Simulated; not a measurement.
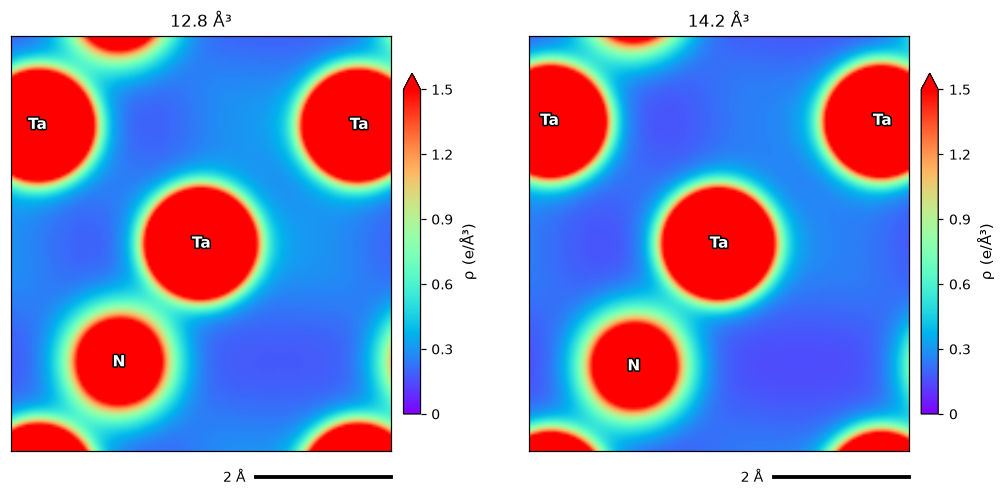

Ta2N. The valence electron density of cells scaled evenly to different volumes (given per atom above each panel), on the (110) plane of each (indices in the axes of the cell below), at one length scale and on one colour scale.

A structure from a database of computed crystals, not necessarily the ambient phase.

Method: Kohn-Sham DFT of a periodic cell, r2SCAN, built-in PAW.

In a PAW calculation such maps are meaningful between the atoms, not at the nuclei.

The largest cell:

```
Ta N
1.0
     3.15382    0.00000    0.00000
    -1.57691    2.73129    0.00000
     0.00000    0.00000    4.93393
Ta N
2 1
Direct
  0.33333 0.66667 0.25471
  0.66667 0.33333 0.74529
  0.00000 0.00000 0.00000
```

| volume (Å³/atom) | Ta–N contact in the plane (Å) | ρ at its midpoint (e/Å³) | pressure (GPa) | 
| --- | --- | --- | --- |
| 12.80 | 2.139 | 0.635 | 14.3 | 
| 13.08 | 2.154 | ? | ? | 
| 14.17 | 2.212 | 0.541 | −15.2 | 

Q: Estimate the missing row, and compare with the calculation.

A: Over the known rows ln ρ falls by 2.19 per Å of Ta–N distance (the line through the two), which gives 0.614 e/Å³ at 2.154 Å; the calculation gives 0.615 e/Å³. For the pressure, a straight line in volume between the neighbouring rows gives 8.3 GPa; the calculation gives 7.1, lower because pressure rises ever faster on compression.

Timing: 3 timed runs behind this (r2SCAN single point; inputs of 3 atoms) needed 4.2 to 4.5 s of wall time each, on 2 threads of AMD EPYC 7R13 (Zen 3). Launch command: `dft run input.yaml --threads 2 --pin off --max-ram 5632MiB --backend cpu --events-out ev --progress --plain --runs-dir out`. The hosts were shared with other jobs. The program was a development build.
